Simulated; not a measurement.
Read the following structure.

```yaml
crystal:
  lattice:
    - [2.82220, 0.00000, 0.00000]
    - [-1.41110, 2.44410, 0.00000]
    - [0.00000, 0.00000, 45.10169]
  atoms:
    - { symbol: Al, position: [0.33333, 0.66667, 0.16629] }
    - { symbol: Al, position: [0.00000, 0.00000, 0.21763] }
    - { symbol: Al, position: [0.66667, 0.33333, 0.26897] }
    - { symbol: Al, position: [0.00000, 0.00000, 0.32031] }
    - { symbol: Al, position: [0.33333, 0.66667, 0.37165] }
    - { symbol: Al, position: [0.00000, 0.00000, 0.42299] }
    - { symbol: Al, position: [0.66667, 0.33333, 0.47433] }
    - { symbol: Al, position: [0.00000, 0.00000, 0.52567] }
    - { symbol: Al, position: [0.33333, 0.66667, 0.57701] }
    - { symbol: Al, position: [0.00000, 0.00000, 0.62835] }
    - { symbol: Al, position: [0.66667, 0.33333, 0.67969] }
    - { symbol: Al, position: [0.00000, 0.00000, 0.73103] }
    - { symbol: Al, position: [0.33333, 0.66667, 0.78237] }
    - { symbol: Al, position: [0.00000, 0.00000, 0.83371] }
```

Describe what this structure looks like.

The element is aluminium. The cell holds 14 atoms. Neighbours within bonding distance: Al 9 to 12 (mean 11.6). The contacts within bonding distance build Al layers parallel to (001).

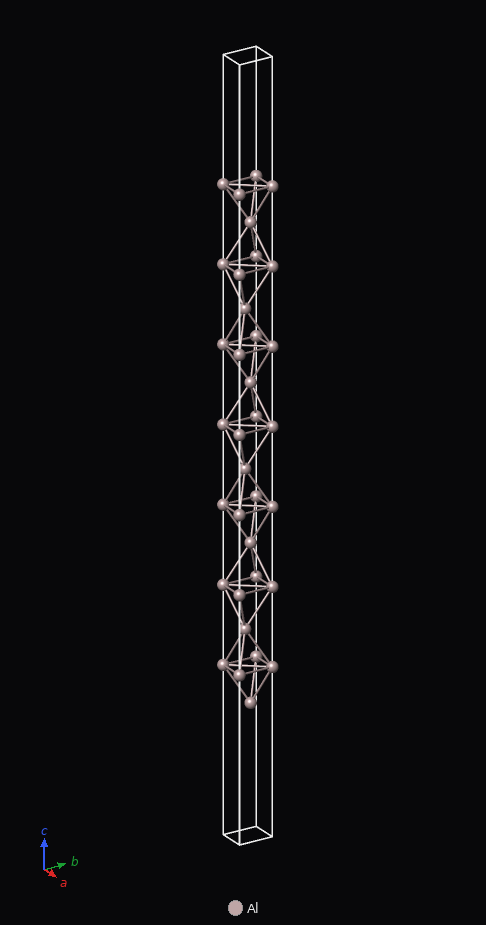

Shown here is a ball-and-stick view of the crystal, taken slightly off an axis. One simulation cell is outlined, and atoms on its boundary appear in each equivalent place. Colours: aluminium light grey.

Its origin is a structure based on an entry of the Materials Project, from which, or from its relaxed cell, a slab was cut. Earlier steps of the study may have refined or changed the cell and positions. A calculation with the program used it as input.

Time and hardware: the r2SCAN single point behind this (14 atoms in its input) took 32 s of wall time on one thread of Intel Xeon 6975P-C (Granite Rapids), with a peak memory of 1.3 GiB. Command: `dft run input.yaml --threads 1 --pin off --max-ram 2560MiB --backend cpu --events-out ev --progress --plain --runs-dir out`. The host was shared, and the program was a development build.
